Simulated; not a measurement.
**Mending a geometry relaxation on SnSb**

System: SnSb (R-3m, 2 atoms in the cell, total charge −4).
Method of the first run: DFT, PBE, plane waves, PAW, no spin polarisation.

The structure derives from an entry of the Crystallography Open Database. Some settings of this run were made unusual or wrong on purpose. Text and figures count atoms from 1; the logs count them from 0 in places.

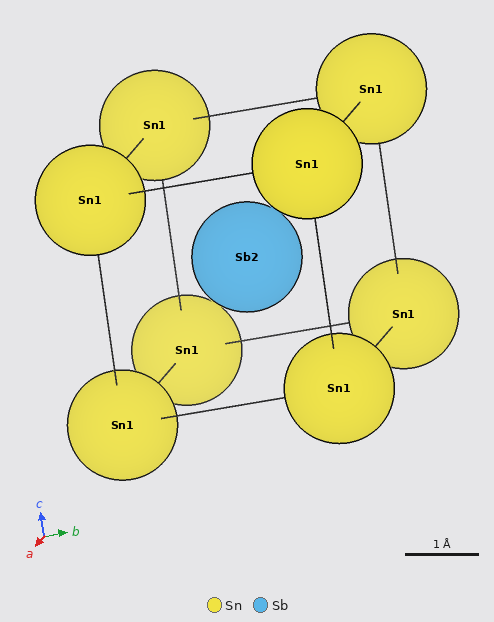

The starting structure (spheres-only view of the reduced cell, seen slightly off an axis; atoms are numbered from 1 in the order of the input).

**Input file, the first run**
```yaml
crystal:
  lattice:
    - [2.1411164884, 1.236174181, 3.5066829205]
    - [-2.1411164884, 1.236174181, 3.5066829205]
    - [0.0, -2.4723483619, 3.5066829205]
  atoms:
    - { symbol: Sn, position: [0.0, 0.0, 0.0] }
    - { symbol: Sb, position: [0.5, 0.5, 0.5] }
basis:
  ecutwfc: 420
kpoints:
  mp_grid: { grid: [12, 12, 12] }
hamiltonian:
  xc: pbe
scf:
  occupations: { method: gaussian, width: 0.1 }
  max_iter: 100
output:
  forces: true
  eigenvalues: true
  stress: true
relax:
  adjacent_minimum: "off"
  f_tol: 0.01
  max_steps: 30
  cell: { stress_tol: 0.1, fix: [volume] }
total_charge: -4
```

Launched with:
```bash
dft run input.yaml --threads 1 --pin off --max-ram 2560MiB --backend cpu --events-out ev --progress --plain --runs-dir out
```

Hardware: 1 thread of Arm Neoverse V1, 24 GiB of memory available, shared host.

**Output, shortened to warnings, some set-up lines, iterations and results (the first run)**
```
Basis set: ecut = 420 eV, 1067 PW (Γ), exchange–correlation on 60×60×60 points (8 copies of the dense FFT grid, shifted against one another)
Symmetry: 12 space group operations
k-points: 189 of 1728
Initial density: superposition of atomic densities (neutral atoms scaled as one to the charged cell's electrons: chi_scale 0, normalization atom), corrected by the library's trained network
[...]
SCF iter   1: F=—  HF=-12499.357360 eV  |F-HF|=—  |Δ(HF+E_count)|=         —  Δρ=4.16e-1  dr2=9.31e1  ethr=1.77e-3  ⟨swp⟩=6.9  Hψ=20946  notcnv=0
SCF iter   2: F=—  HF=-12467.058146 eV  |F-HF|=—  |Δ(HF+E_count)|=    3.23e1  Δρ=1.41e-1  dr2=1.59e1  ethr=1.77e-3  ⟨swp⟩=4.2  Hψ=15818  notcnv=0  defer=79
SCF iter   3: F=—  HF=-12460.722138 eV  |F-HF|=—  |Δ(HF+E_count)|=    6.34e0  Δρ=4.94e-2  dr2=2.45e0  ethr=1.77e-3  ⟨swp⟩=4.3  Hψ=9884  notcnv=0  defer=78
SCF iter   4: F=—  HF=-12459.567309 eV  |F-HF|=—  |Δ(HF+E_count)|=    1.15e0  Δρ=8.05e-3  dr2=2.08e-2  ethr=1.77e-3  ⟨swp⟩=3.4  Hψ=9698  notcnv=0  defer=74
SCF iter   5: F=—  HF=-12459.560267 eV  |F-HF|=—  |Δ(HF+E_count)|=   7.04e-3  Δρ=1.56e-3  dr2=1.75e-3  ethr=6.29e-5  ⟨swp⟩=2.1  Hψ=6631  notcnv=0  defer=66
[... 8 lines ...]
SCF iter   3: F=—  HF=-12459.559659 eV  |F-HF|=—  |Δ(HF+E_count)|=  7.89e-10  Δρ=1.97e-6  dr2=1.63e-9  ethr=1.16e-11  ⟨swp⟩=2.2  Hψ=5951  notcnv=0
SCF iter   4: F=—  HF=-12459.559659 eV  |F-HF|=—  |Δ(HF+E_count)|=  8.91e-11  Δρ=7.32e-7  dr2=1.55e-10  ethr=4.94e-12  ⟨swp⟩=2.0  Hψ=6160  notcnv=0
SCF iter   5: F=-12459.559659 eV  HF=-12459.559659 eV  |F-HF|=5.09e-11  |Δ(HF+E_count)|=  1.04e-10  Δρ=3.65e-7  dr2=3.45e-11  ethr=1.00e-12  ⟨swp⟩=4.7  Hψ=14401  notcnv=0
SCF 2 converged in 5 iterations: F = -12459.559659 eV  dr2 = 3.45e-11
relax step   2: F+E_penalty+E_count = -12459.55965929 eV  Δ(F+E_penalty+E_count) = -1.804e-9 eV  max|allowed force component| = 7.047e-29 eV/Å  Δτ_max = 0.0000 Å  P = +12.005 …
basis re-selected at this cell: Δ(F+E_penalty+E_count) = -1.804e-9 eV, ΔP = +0.000 GPa vs the last step (what re-selecting the basis moved, of the pressure what is left beyond the Pulay correction that the steps carried, after the strain that the cell walked since its last selection, with what the …
SCF converged after 5 iterations
Free energy (F): -12459.559659 eV
Harris-Foulkes:  -12459.559659 eV  (|F-HF|=5.09e-11)
Internal energy: -12459.554287 eV  (E = F + TS)
E sigma→0 (E₀):  -12459.556973 eV
Entropy (-TS):   -0.005373 eV (-2.686 meV/atom)
Fermi energy:    13.552731 eV
--- Per-component energies (eV) ---
  E_band       = -197.159527
  E_kinetic    = 453.320736
  E_local      = -2383.284624  (includes V_loc(G=0)·N_el)
  E_nonlocal   = 337.683416
  E_hartree    = 1245.823641
  E_xc         = -563.622529
  E_vxc        = -247.790269  (∫ρ·V_xc dr)
  E_paw        = -8713.308748  (= ΣΔE_a)
  E_vpaw       = -848.736307  (= ΣTr[D̂ρ^β])
  E_aug_tail   = -0.000002  (compensation charges beyond the density's cutoff)
  E_ewald      = -2836.166178
  E_smearing   = -0.005373  (= −TS)
  E_closure    = -0.000000  (closes the sum)
  E_deformation_potential = -63.742536  (in the stress; not in F)
  Σ components = -12459.559659   (vs F -12459.559659, Δ=0.00e0)
--- Forces (eV/Å), atoms counted from 1 ---
  atom   1  Sn    -0.00000000     0.00000000     0.00000000
  atom   2  Sb    -0.00000000     0.00000000    -0.00000000
  max |Σ_I F_I| component: 1.28e-28 eV/Å
--- Stress (GPa, compression-positive) ---
       12.005907       0.000000      -0.000000
        0.000000      12.005907      -0.000000
       -0.000000      -0.000000      12.003488
  P = ⅓ Tr σ = 12.0051 GPa (120.051 kbar)
--- Relaxed structure (1 steps of the walk, 1 accepted, 1 SCFs on fresh bases) ---
  F+E_penalty+E_count = -12459.55965929 eV   max|allowed force component| = 7.047e-29 eV/Å   (the final SCF, on the basis selected at the relaxed cell)
  cell:  # Å, volume = 55.6888 Å³
    - [2.1411164884195553, 1.236174180972043, 3.5066829204941246]
    - [-2.1411164884195553, 1.236174180972043, 3.5066829204941246]
    - [0.0, -2.472348361894086, 3.5066829205117505]
  atoms:
    - { symbol: Sn, position: [0.0, 0.0, 0.0] }
    - { symbol: Sb, position: [0.5, 0.5, 0.49999999999999994] }
```

**Diagnose this run and give a change of the input that cures it.**

A setting was made wrong on purpose: a charge that the system can't hold (`total_charge`). So large a charge makes the cell unphysical, and its energy depends on the uniform background. The program still converged; that alone doesn't make its numbers results for the intended system.

A run of the same system that converges differs from this input as follows (lines with − go, lines with + come):
```diff
-  max_iter: 100
-total_charge: -4
```

**Output, shortened to warnings, some set-up lines, iterations and results (the second run)**
```
Basis set: ecut = 420 eV, 1067 PW (Γ), exchange–correlation on 60×60×60 points (8 copies of the dense FFT grid, shifted against one another)
Symmetry: 12 space group operations
k-points: 189 of 1728
Initial density: superposition of atomic densities (neutral atoms: chi_scale 0, normalization atom), corrected by the library's trained network
[...]
SCF iter   1: F=—  HF=-12508.657485 eV  |F-HF|=—  |Δ(HF+E_count)|=         —  Δρ=1.12e-3  dr2=7.28e-4  ethr=1.77e-3  ⟨swp⟩=5.9  Hψ=18142  notcnv=0
SCF iter   2: F=—  HF=-12508.656227 eV  |F-HF|=—  |Δ(HF+E_count)|=   1.26e-3  Δρ=6.01e-4  dr2=3.11e-4  ethr=2.51e-6  ⟨swp⟩=2.0  Hψ=7798  notcnv=0
SCF iter   3: F=—  HF=-12508.656161 eV  |F-HF|=—  |Δ(HF+E_count)|=   6.57e-5  Δρ=3.28e-4  dr2=8.91e-5  ethr=1.07e-6  ⟨swp⟩=2.7  Hψ=5858  notcnv=0
SCF iter   4: F=—  HF=-12508.656163 eV  |F-HF|=—  |Δ(HF+E_count)|=   1.51e-6  Δρ=1.24e-4  dr2=1.13e-5  ethr=3.07e-7  ⟨swp⟩=2.5  Hψ=5308  notcnv=0
SCF iter   5: F=—  HF=-12508.656163 eV  |F-HF|=—  |Δ(HF+E_count)|=   3.41e-7  Δρ=3.62e-5  dr2=9.75e-7  ethr=3.90e-8  ⟨swp⟩=2.9  Hψ=6349  notcnv=0
[... 5 lines ...]
SCF iter   3: F=—  HF=-12508.656163 eV  |F-HF|=—  |Δ(HF+E_count)|=   2.59e-8  Δρ=4.36e-6  dr2=1.36e-8  ethr=1.04e-10  ⟨swp⟩=1.8  Hψ=3855  notcnv=0
SCF iter   4: F=—  HF=-12508.656163 eV  |F-HF|=—  |Δ(HF+E_count)|=   2.09e-8  Δρ=7.59e-7  dr2=5.68e-10  ethr=4.68e-11  ⟨swp⟩=2.0  Hψ=4454  notcnv=0
SCF iter   5: F=-12508.656163 eV  HF=-12508.656163 eV  |F-HF|=2.00e-11  |Δ(HF+E_count)|=  2.60e-10  Δρ=3.24e-7  dr2=7.06e-11  ethr=1.00e-12  ⟨swp⟩=3.2  Hψ=14186  notcnv=0
SCF 2 converged in 5 iterations: F = -12508.656163 eV  dr2 = 7.06e-11
relax step   2: F+E_penalty+E_count = -12508.65616296 eV  Δ(F+E_penalty+E_count) = -2.797e-8 eV  max|allowed force component| = 6.311e-29 eV/Å  Δτ_max = 0.0000 Å  P = +3.692 …
basis re-selected at this cell: Δ(F+E_penalty+E_count) = -2.797e-8 eV, ΔP = +0.000 GPa vs the last step (what re-selecting the basis moved, of the pressure what is left beyond the Pulay correction that the steps carried, after the strain that the cell walked since its last selection, with what the …
SCF converged after 5 iterations
Free energy (F): -12508.656163 eV
Harris-Foulkes:  -12508.656163 eV  (|F-HF|=2.00e-11)
Internal energy: -12508.650919 eV  (E = F + TS)
E sigma→0 (E₀):  -12508.653541 eV
Entropy (-TS):   -0.005244 eV (-2.622 meV/atom)
Fermi energy:    10.611159 eV
--- Per-component energies (eV) ---
  E_band       = -239.993004
  E_kinetic    = 394.661447
  E_local      = -2406.235649  (includes V_loc(G=0)·N_el)
  E_nonlocal   = 330.395842
  E_hartree    = 1242.463788
  E_xc         = -521.459578
  E_vxc        = -192.968388  (∫ρ·V_xc dr)
  E_paw        = -8712.310588  (= ΣΔE_a)
  E_vpaw       = -850.774114  (= ΣTr[D̂ρ^β])
  E_aug_tail   = -0.000002  (compensation charges beyond the density's cutoff)
  E_ewald      = -2836.166178
  E_smearing   = -0.005244  (= −TS)
  E_closure    = 0.000000  (closes the sum)
  Σ components = -12508.656163   (vs F -12508.656163, Δ=0.00e0)
--- Forces (eV/Å), atoms counted from 1 ---
  atom   1  Sn    -0.00000000     0.00000000    -0.00000000
  atom   2  Sb    -0.00000000     0.00000000    -0.00000000
  max |Σ_I F_I| component: 1.43e-28 eV/Å
--- Stress (GPa, compression-positive) ---
        3.711622       0.000000       0.000000
        0.000000       3.711622      -0.000000
        0.000000      -0.000000       3.651490
  P = ⅓ Tr σ = 3.6916 GPa (36.916 kbar)
--- Relaxed structure (1 steps of the walk, 1 accepted, 1 SCFs on fresh bases) ---
  F+E_penalty+E_count = -12508.65616296 eV   max|allowed force component| = 6.311e-29 eV/Å   (the final SCF, on the basis selected at the relaxed cell)
  cell:  # Å, volume = 55.6888 Å³
    - [2.1411164884195553, 1.236174180972043, 3.5066829204941246]
    - [-2.1411164884195553, 1.236174180972043, 3.5066829204941246]
    - [0.0, -2.472348361894086, 3.5066829205117505]
  atoms:
    - { symbol: Sn, position: [0.0, 0.0, 0.0] }
    - { symbol: Sb, position: [0.5, 0.5, 0.49999999999999994] }
```

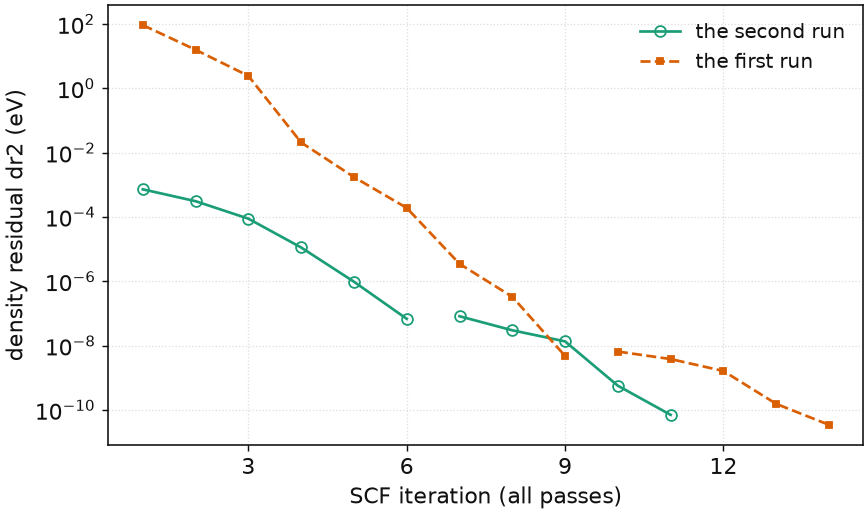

Convergence of the two runs: density residual dr2 against the SCF iteration. A break in a curve parts two SCF passes. The second run takes 11 iterations in all, and the first run takes 14.

**The two runs side by side**

| quantity | the first run | the second run |
| --- | --- | --- |
| outcome | converged | converged |
| free energy per atom (eV) | −6229.7798 | −6254.3281 |
| energy per atom, smearing taken to zero (eV) | −6229.7785 | −6254.3268 |
| gap on the mesh (eV) | 0.00 | 0.00 |
| pressure (GPa) | 12.01 | 3.69 |
| largest force (eV/Å) | 0.000 | 0.000 |
| SCF iterations | 14 | 11 |
| irreducible k-points | 189 | 189 |
| wall time (shared host) | 28 s | 22 s |

The total energies belong to different systems, so their difference says nothing on which is more stable or more accurate. The pressure goes from 12.01 to 3.69 GPa. A charged cell is computed with a uniform neutralising background, so its energy and pressure depend on the cell and aren't those of a real crystal. The SCF takes 11 iterations over all geometry steps against 14.
